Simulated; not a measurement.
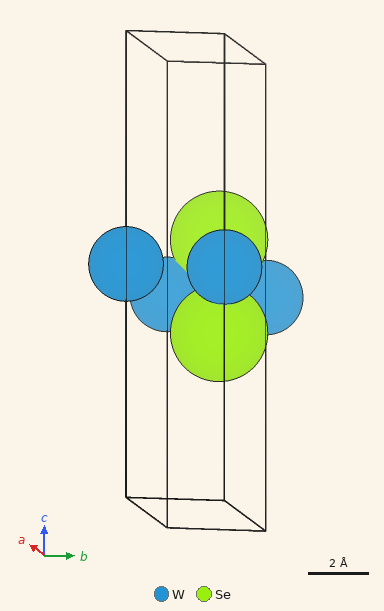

Drawn in the space-filling manner and seen from a general direction. The simulation cell is drawn as a box.

The formula is WSe2. Atoms per cell: 3 (1 W, 2 Se). The neighbours of W are six Se in a trigonal prismatic arrangement at about 2.5 Å. Each Se atom is coordinated by three W in a trigonal pyramidal arrangement at about 2.5 Å. Some metal-metal contacts may not be counted.

Origin of the cell: a structure based on an entry of the Materials Project. Earlier steps of the study, as a rule a relaxation of our own, may have changed the cell and positions, so they can lie some per cent off the listed ones. The program was used for an electronic-structure calculation on it.

A run of the PBEsol single point behind this (3 atoms in its input) took 0.76 s on 4 threads of Arm Neoverse V2, with a peak memory of 0.41 GiB. The host was shared, and the program was a development build.
